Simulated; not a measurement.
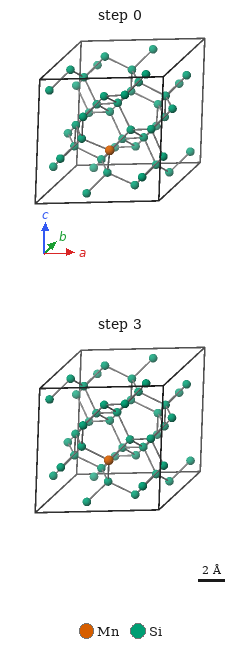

The structure of a defect cell of composition MnSi$_{47}$ (cell charge +1) before (top) and after (bottom) a relaxation, at one scale.

A ball-and-stick model of the cell of the calculation, seen slightly off an axis.

Case: Mn on a Si site (f), charge +1, atoms relaxed at the host's cell.

Theory: DFT PBE, scalar-relativistic, plane waves, PAW. Settings: plane-wave cutoff 420 eV; k-point mesh 2 × 2 × 2; occupations gaussian; smearing width 0.02 eV; mesh shifted by (0.5, 0.5, 0.5); collinear spin; atoms relaxed in a fixed cell; force threshold 0.025 eV/Å; at most 45 steps.

**What changed between the two?**

After 3 geometry steps the energy has fallen by 72.2 meV per cell of the calculation. Largest force component: 0.29 eV/Å at the start, 0.0076 eV/Å at the end. The atom that moves furthest is the Mn atom (0.11 Å along [−1 −1 −1]). Largest moves by element: Mn 0.11 Å, Si 0.09 Å. The lattice vectors keep their values. Near-neighbour distances that change, for instance: Si–Si 2.354 → 2.374 Å, Mn–Si 2.369 → 2.389 Å, Si–Si 2.368 → 2.388 Å, Si–Si 2.373 → 2.365 Å. Among the angles between lasting bonds that change: Mn–Si–Si 114.6° → 108.5°, Si–Mn–Si 105.2° → 109.7°, Si–Mn–Si 113.4° → 109.2°.

Limits of the set-up: the cell is charged, on a uniform background, and energies carry no finite-size correction.

Time and hardware: a run of the PBE relaxation behind this (48 atoms in its input) took 2.4 min of wall time on 4 threads of Arm Neoverse V2, with a peak memory of 3 GiB. The command was `dft run input.yaml --threads 4 --pin off --max-ram 6144MiB --backend cpu --events-out ev --progress --plain --runs-dir out`. The machine was shared, and the program was a development build.
